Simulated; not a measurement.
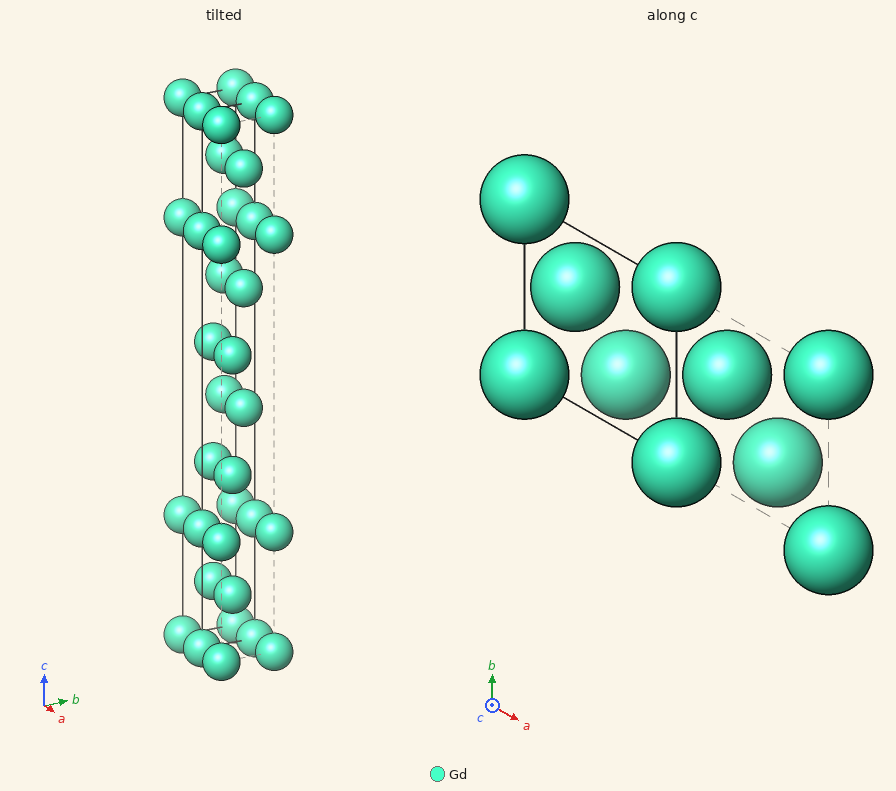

The figure gives a spheres-only picture of the atoms, viewed slightly off an axis and along the c axis. The structure is repeated 2×1×1 times; solid lines mark one conventional unit cell. Cell: a = 3.650 Å, b = 3.650 Å, c = 26.707 Å, α = 90.00°, β = 90.00°, γ = 120.00°.

Describe the arrangement of the atoms.

- The element is gadolinium.
- It is rhombohedral (trigonal R), space group R-3m (No. 166).
- The arrangement is known as α-samarium (9R) type.
- The cell holds nine atoms.
- Gd is coordinated by twelve Gd at about 3.6 Å.

The initial geometry was a structure listed in the Materials Project. Earlier steps of the study may have refined or changed the cell and positions. It was the input of a calculation with the program.

Timing: the run behind this (3 atoms in its input) took 2.8 min of wall time on 2 threads of Intel Xeon Platinum 8488C (Sapphire Rapids), with a peak memory of 1.7 GiB. The host was shared, and the program was a development build.
